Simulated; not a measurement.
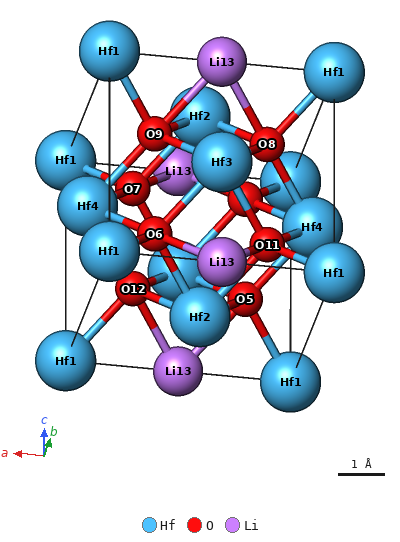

The structure (ball-and-stick view of the cell of the calculation, seen at an oblique angle; atoms are numbered from 1 in the order of the input). Near neighbours in the crystal (not all of them lie inside the picture): Hf has 8 O at 2.18 Å; O has 4 Hf at 2.18 Å and 1 Li at 2.18 Å; Li has 8 O at 2.18 Å.

**Two runs on LiHf$_{4}$O$_{8}$**

System: LiHf$_{4}$O$_{8}$ (defect cell, 13 atoms in the cell, total charge +1).
Method of the first run: DFT PBEsol, scalar-relativistic, plane waves, PAW, PAW set soft_1, no spin polarisation.

The structure derives from an entry of the Crystallography Open Database. Text and figures count atoms from 1; the logs count them from 0 in places.

**Input, the first run**
```yaml
crystal:
  lattice:
    - [5.0445920069, 0.0, 0.0]
    - [0.0, -5.0445920069, 0.0]
    - [0.0, 0.0, -5.0445920069]
  atoms:
    - { symbol: Hf, position: [0.0, 1.0, 1.0] }
    - { symbol: Hf, position: [0.5, 0.5, 1.0] }
    - { symbol: Hf, position: [0.5, 1.0, 0.5] }
    - { symbol: Hf, position: [0.0, 0.5, 0.5] }
    - { symbol: O, position: [0.25, 0.25, 0.25] }
    - { symbol: O, position: [0.75, 0.75, 0.25] }
    - { symbol: O, position: [0.75, 0.25, 0.75] }
    - { symbol: O, position: [0.25, 0.75, 0.75] }
    - { symbol: O, position: [0.75, 0.75, 0.75] }
    - { symbol: O, position: [0.25, 0.25, 0.75] }
    - { symbol: O, position: [0.25, 0.75, 0.25] }
    - { symbol: O, position: [0.75, 0.25, 0.25] }
    - { symbol: Li, position: [1.4999857925, 1.0000142075, 1.0000142075] }
total_charge: 1
basis:
  ecutwfc: 420
kpoints:
  mp_grid: { grid: [4, 4, 4] }
hamiltonian:
  xc: pbesol
  pseudopotentials: { kind: paw, paw: { folder: soft_1 } }
scf:
  occupations: { method: gaussian, width: 0.05 }
output:
  forces: true
  stress: true
  eigenvalues: true
```

Command:
```bash
dft run input.yaml --threads 4 --pin off --max-ram 8192MiB --backend cpu --events-out ev --progress --plain --runs-dir out
```

Hardware: 4 threads of Arm Neoverse V1, 24 GiB of memory available, shared host.

**Output, shortened to warnings, some set-up lines, iterations and results (the first run)**
```
Warning: at least one further symmetry operation maps every atom of the structure, as the run holds it, onto an atom to within 2.62e-5 (fractional), and is not used: no operation is sought that the atoms, as the run holds them, miss by more than 2.00e-5, twice crystal.symmetry.tolerance (1.0e-5). The run uses 6 unitary operations. The run imposes no operation that its atoms and lattice do not …
Warning: [file] the record states the generating functional pbe (its physics header spells it `PBE`), which answers neither for hamiltonian.xc's functional nor for the pbesol family's — results may be inconsistent (PPs are generated against a specific XC)
Warning: [file] the record states the generating functional pbe (its physics header spells it `PBE`), which answers neither for hamiltonian.xc's functional nor for the pbesol family's — results may be inconsistent (PPs are generated against a specific XC)
Warning: [file] the record states the generating functional pbe (its physics header spells it `PBE`), which answers neither for hamiltonian.xc's functional nor for the pbesol family's — results may be inconsistent (PPs are generated against a specific XC)
Basis set: ecut = 420 eV, 2517 PW (Γ), exchange–correlation on 72×72×72 points (8 copies of the dense FFT grid, shifted against one another)
Symmetry: 6 space group operations
k-points: 13 of 64 (time reversal used)
Initial density: superposition of atomic densities (chi_scale 0.1, normalization cell, long waves kept (reshape's long-wave potential 0.01 eV rms))
[...]
SCF iter   1: F=—  HF=-67131.077153 eV  |F-HF|=—  |Δ(HF+E_count)|=         —  Δρ=1.38e-1  dr2=2.28e1  ethr=3.10e-3  ⟨swp⟩=5.8  Hψ=3840  notcnv=0  defer=4
SCF iter   2: F=—  HF=-67124.671339 eV  |F-HF|=—  |Δ(HF+E_count)|=    6.41e0  Δρ=5.63e-2  dr2=3.97e0  ethr=3.10e-3  ⟨swp⟩=3.0  Hψ=2589  notcnv=0  defer=107
SCF iter   3: F=—  HF=-67123.081668 eV  |F-HF|=—  |Δ(HF+E_count)|=    1.59e0  Δρ=2.87e-2  dr2=1.16e0  ethr=2.58e-3  ⟨swp⟩=2.0  Hψ=1943  notcnv=0  defer=107
SCF iter   4: F=—  HF=-67122.796589 eV  |F-HF|=—  |Δ(HF+E_count)|=   2.85e-1  Δρ=1.09e-2  dr2=1.12e-1  ethr=7.53e-4  ⟨swp⟩=2.9  Hψ=2281  notcnv=0  defer=107
SCF iter   5: F=—  HF=-67122.862308 eV  |F-HF|=—  |Δ(HF+E_count)|=   6.57e-2  Δρ=5.22e-3  dr2=3.85e-2  ethr=7.28e-5  ⟨swp⟩=2.4  Hψ=1989  notcnv=0  defer=107
SCF iter   6: F=—  HF=-67122.841003 eV  |F-HF|=—  |Δ(HF+E_count)|=   2.13e-2  Δρ=1.24e-3  dr2=2.19e-3  ethr=2.50e-5  ⟨swp⟩=2.1  Hψ=2300  notcnv=0  defer=55
SCF iter   7: F=—  HF=-67122.843845 eV  |F-HF|=—  |Δ(HF+E_count)|=   2.84e-3  Δρ=5.95e-4  dr2=5.68e-4  ethr=1.42e-6  ⟨swp⟩=2.3  Hψ=2124  notcnv=0  defer=55
SCF iter   8: F=—  HF=-67122.844428 eV  |F-HF|=—  |Δ(HF+E_count)|=   5.83e-4  Δρ=3.77e-4  dr2=1.34e-4  ethr=3.69e-7  ⟨swp⟩=3.5  Hψ=2185  notcnv=0  defer=55
SCF iter   9: F=—  HF=-67122.844157 eV  |F-HF|=—  |Δ(HF+E_count)|=   2.71e-4  Δρ=1.21e-4  dr2=1.45e-5  ethr=8.68e-8  ⟨swp⟩=3.6  Hψ=2188  notcnv=0  defer=55
SCF iter  10: F=—  HF=-67122.843778 eV  |F-HF|=—  |Δ(HF+E_count)|=   3.79e-4  Δρ=1.74e-5  dr2=3.21e-7  ethr=9.44e-9  ⟨swp⟩=2.1  Hψ=2070  notcnv=0  defer=55
SCF iter  11: F=-67122.843778 eV  HF=-67122.843778 eV  |F-HF|=2.83e-8  |Δ(HF+E_count)|=   3.63e-7  Δρ=7.18e-6  dr2=4.63e-8  ethr=6.49e-11  ⟨swp⟩=13.8  Hψ=6858  notcnv=0
SCF 1 converged in 11 iterations: F = -67122.843778 eV  dr2 = 4.63e-8
SCF converged after 11 iterations
Free energy (F): -67122.843778 eV
Harris-Foulkes:  -67122.843778 eV  (|F-HF|=2.83e-8)
Internal energy: -67122.843778 eV  (E = F + TS)
E sigma→0 (E₀):  -67122.843778 eV
Fermi energy:    17.172536 eV
--- Per-component energies (eV) ---
  E_band       = 74.219605
  E_kinetic    = 2976.684438
  E_local      = -27434.602596  (includes V_loc(G=0)·N_el)
  E_nonlocal   = 683.056831
  E_hartree    = 13107.593463
  E_xc         = -1626.352498
  E_vxc        = -1748.077525  (∫ρ·V_xc dr)
  E_paw        = -31589.617145  (= ΣΔE_a)
  E_vpaw       = -618.041832  (= ΣTr[D̂ρ^β])
  E_aug_tail   = 0.007058  (compensation charges beyond the density's cutoff)
  E_ewald      = -23244.899858
  E_core_change = 5.286528  (= ΣΔE_core)
  E_smearing   = -0.000000  (= −TS)
  E_closure    = -0.000000  (closes the sum)
  E_deformation_potential = 25.206982  (in the stress; not in F)
  Σ components = -67122.843778   (vs F -67122.843778, Δ=0.00e0)
--- Forces (eV/Å), atoms counted from 1 ---
  atom   1  Hf    -0.00069484     0.00017839     0.00017839
  atom   2  Hf     0.00017839    -0.00069484     0.00017839
  atom   3  Hf     0.00017839     0.00017839    -0.00069484
  atom   4  Hf    -0.00010620    -0.00010620    -0.00010620
  atom   5  O      0.44891443     0.44891443     0.44891443
  atom   6  O     -0.44886319    -0.44886319     0.44883149
  atom   7  O     -0.44886319     0.44883149    -0.44886319
  atom   8  O      0.44883149    -0.44886319    -0.44886319
  atom   9  O     -0.44882165    -0.44882165    -0.44882165
  atom  10  O      0.44887305     0.44887305    -0.44890464
  atom  11  O      0.44887305    -0.44890464     0.44887305
  atom  12  O     -0.44890464     0.44887305     0.44887305
  atom  13  Li     0.00040431     0.00040431     0.00040431
  max |Σ_I F_I| component: 6.15e-7 eV/Å
--- Stress (GPa, compression-positive) ---
       13.340544       0.000004       0.000004
        0.000004      13.340544       0.000004
        0.000004       0.000004      13.340544
  P = ⅓ Tr σ = 13.3405 GPa (133.405 kbar)
```

The input of the second run differs as follows (lines with − go, lines with + come):
```diff
-    - { symbol: Li, position: [1.4999857925, 1.0000142075, 1.0000142075] }
+    - { symbol: Li, position: [1.4583191258, 0.9166808742, 1.0416808742] }
-basis:
-  ecutwfc: 420
+  mixing: { preconditioner: kerker, algorithm: anderson, beta: 0.2 }
```

How does the second run compare with the first run?

With the same functional and potentials, the second run lies 65.2 meV per atom higher (other lines of the input change too). The gap on the mesh goes from 3.43 to 3.13 eV. The largest force goes from 0.778 to 4.374 eV/Å. The SCF takes 21 iterations against 11. The irreducible k-points go from 13 to 24. On the same kind of shared host the second run took about 3.1 times as long.

**Output, shortened to warnings, some set-up lines, iterations and results (the second run)**
```
Warning: [file] the record states the generating functional pbe (its physics header spells it `PBE`), which answers neither for hamiltonian.xc's functional nor for the pbesol family's — results may be inconsistent (PPs are generated against a specific XC)
Warning: [file] the record states the generating functional pbe (its physics header spells it `PBE`), which answers neither for hamiltonian.xc's functional nor for the pbesol family's — results may be inconsistent (PPs are generated against a specific XC)
Warning: [file] the record states the generating functional pbe (its physics header spells it `PBE`), which answers neither for hamiltonian.xc's functional nor for the pbesol family's — results may be inconsistent (PPs are generated against a specific XC)
Basis set: ecut = 420 eV, 2517 PW (Γ), exchange–correlation on 72×72×72 points (8 copies of the dense FFT grid, shifted against one another)
Symmetry: 2 space group operations
k-points: 24 of 64 (time reversal used)
Initial density: superposition of atomic densities (chi_scale 0.1, normalization cell, long waves kept (reshape's long-wave potential 0.01 eV rms))
[...]
SCF iter   1: F=—  HF=-67130.438962 eV  |F-HF|=—  |Δ(HF+E_count)|=         —  Δρ=1.39e-1  dr2=2.36e1  ethr=3.10e-3  ⟨swp⟩=6.0  Hψ=7312  notcnv=0  defer=16
SCF iter   2: F=—  HF=-67127.286624 eV  |F-HF|=—  |Δ(HF+E_count)|=    3.15e0  Δρ=1.05e-1  dr2=1.41e1  ethr=3.10e-3  ⟨swp⟩=3.0  Hψ=4526  notcnv=0  defer=195  κ⁻¹=1.0e0(r=1)
SCF iter   3: F=—  HF=-67123.221107 eV  |F-HF|=—  |Δ(HF+E_count)|=    4.07e0  Δρ=4.17e-2  dr2=2.94e0  ethr=3.10e-3  ⟨swp⟩=3.0  Hψ=4262  notcnv=0  defer=99  κ⁻¹=7.1e-4(r=2)
SCF iter   4: F=—  HF=-67121.883842 eV  |F-HF|=—  |Δ(HF+E_count)|=    1.34e0  Δρ=2.44e-2  dr2=6.88e-1  ethr=1.91e-3  ⟨swp⟩=3.0  Hψ=4570  notcnv=0  defer=99  κ⁻¹=3.5e-5(r=3)
SCF iter   5: F=—  HF=-67122.169824 eV  |F-HF|=—  |Δ(HF+E_count)|=   2.86e-1  Δρ=1.76e-2  dr2=3.09e-1  ethr=4.47e-4  ⟨swp⟩=2.5  Hψ=3787  notcnv=0  defer=99  κ⁻¹=6.8e-6(r=4)
[... 12 lines ...]
SCF iter  18: F=—  HF=-67121.995550 eV  |F-HF|=—  |Δ(HF+E_count)|=   6.75e-7  Δρ=2.23e-5  dr2=2.47e-7  ethr=2.51e-10  ⟨swp⟩=2.0  Hψ=3682  notcnv=0  defer=99  κ⁻¹=1.7e-5(r=7)
SCF iter  19: F=—  HF=-67121.995550 eV  |F-HF|=—  |Δ(HF+E_count)|=   7.85e-8  Δρ=1.30e-5  dr2=1.17e-7  ethr=1.60e-10  ⟨swp⟩=2.0  Hψ=3431  notcnv=0  defer=99  κ⁻¹=2.1e-6(r=7)
SCF iter  20: F=—  HF=-67121.995550 eV  |F-HF|=—  |Δ(HF+E_count)|=   3.92e-7  Δρ=8.14e-6  dr2=4.15e-8  ethr=6.49e-11  ⟨swp⟩=15.1  Hψ=12450  notcnv=0  κ⁻¹=4.2e-6(r=7)
SCF iter  21: F=-67121.995550 eV  HF=-67121.995550 eV  |F-HF|=1.17e-8  |Δ(HF+E_count)|=   2.37e-7  Δρ=3.94e-6  dr2=1.14e-8  ethr=2.70e-11  ⟨swp⟩=6.5  Hψ=9266  notcnv=0
SCF 1 converged in 21 iterations: F = -67121.995550 eV  dr2 = 1.14e-8
SCF converged after 21 iterations
Stability not checked: this state was not tested for a lower state beside it, because the mixer in use, unlike msr1, does not test its closes by its own steps (another_mixer; see scf.mixing.algorithm and scf.lower_state_search)
Free energy (F): -67121.995550 eV
Harris-Foulkes:  -67121.995550 eV  (|F-HF|=1.17e-8)
Internal energy: -67121.995550 eV  (E = F + TS)
E sigma→0 (E₀):  -67121.995550 eV
Fermi energy:    17.016284 eV
--- Per-component energies (eV) ---
  E_band       = 68.999812
  E_kinetic    = 2978.953675
  E_local      = -27486.204846  (includes V_loc(G=0)·N_el)
  E_nonlocal   = 683.706894
  E_hartree    = 13129.937605
  E_xc         = -1626.724114
  E_vxc        = -1748.564613  (∫ρ·V_xc dr)
  E_paw        = -31590.115402  (= ΣΔE_a)
  E_vpaw       = -618.764948  (= ΣTr[D̂ρ^β])
  E_aug_tail   = 0.007103  (compensation charges beyond the density's cutoff)
  E_ewald      = -23216.842993
  E_core_change = 5.286528  (= ΣΔE_core)
  E_smearing   = -0.000000  (= −TS)
  E_closure    = -0.000000  (closes the sum)
  E_deformation_potential = 25.206982  (in the stress; not in F)
  Σ components = -67121.995550   (vs F -67121.995550, Δ=0.00e0)
--- Forces (eV/Å), atoms counted from 1 ---
  atom   1  Hf    -1.85969875    -1.03179387     0.53302374
  atom   2  Hf     0.72342308     4.25236722     0.72342308
  atom   3  Hf     0.53302374    -1.03179387    -1.85969875
  atom   4  Hf    -0.30040888     0.56207292    -0.30040888
  atom   5  O      0.41666741     0.51976072     0.41666741
  atom   6  O     -0.60642427    -0.40441978     0.46749976
  atom   7  O     -0.22583276     0.20651308    -0.22583276
  atom   8  O      0.46749976    -0.40441978    -0.60642427
  atom   9  O     -0.45835811    -0.32123940    -0.45835811
  atom  10  O      0.27575569     0.31876737    -0.32349745
  atom  11  O     -0.13543789     0.10282109    -0.13543789
  atom  12  O     -0.32349745     0.31876737     0.27575569
  atom  13  Li     1.49328521    -3.08740823     1.49328521
  max |Σ_I F_I| component: 5.18e-6 eV/Å
--- Stress (GPa, compression-positive) ---
       14.085304       0.572536       0.271629
        0.572537      17.462214       0.572537
        0.271629       0.572536      14.085304
  P = ⅓ Tr σ = 15.2109 GPa (152.109 kbar)
```

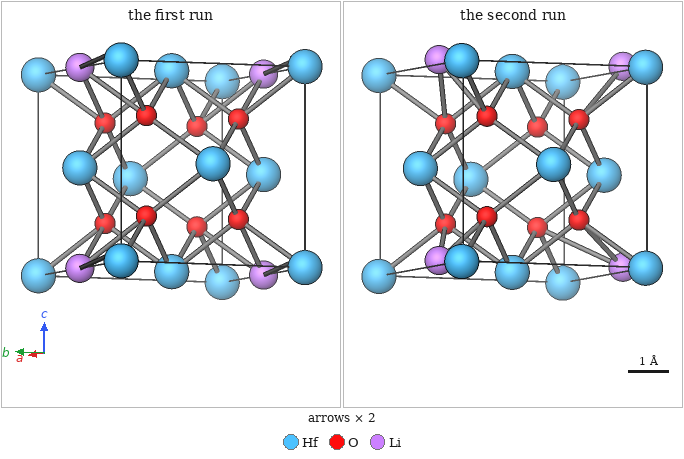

The two input geometries at one scale (ball-and-stick view of the cell of the calculation, seen at an oblique angle). The black arrows on the first give the shifts of the atoms relative to the cell, magnified 2 times. The largest move is that of the Li atom, 0.51 Å. Hf and O stay in place. The cell stays as it was. Among the contacts that change: Li–O 2.184 → 2.675 Å, Li–O 2.184 → 1.708 Å, Li–O 2.184 → 2.469 Å, Li–O 2.184 → 1.994 Å.

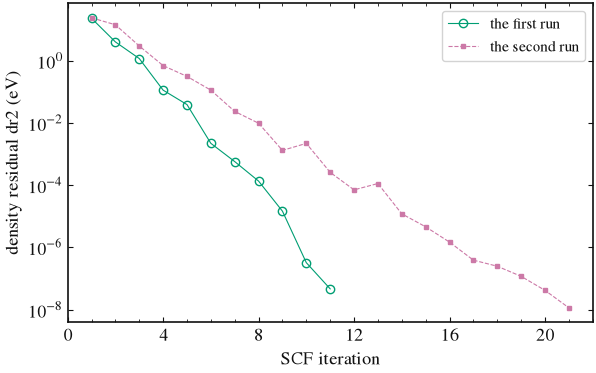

Convergence of the two runs: density residual dr2 against the SCF iteration. The first run takes 11 iterations in all, and the second run takes 21.

**The two runs side by side**

| quantity | the first run | the second run |
| --- | --- | --- |
| outcome | converged | converged |
| free energy per atom (eV) | −5163.2957 | −5163.2304 |
| gap on the mesh (eV) | 3.43 | 3.13 |
| largest force (eV/Å) | 0.778 | 4.374 |
| SCF iterations | 11 | 21 |
| irreducible k-points | 13 | 24 |
| plane waves at Γ | 2517 | 2517 |
| wall time (shared host) | 6.4 s | 20 s |

For both runs: Warnings: the PAW datasets were made with another functional. Spin–orbit coupling is left out, which matters for Hf.
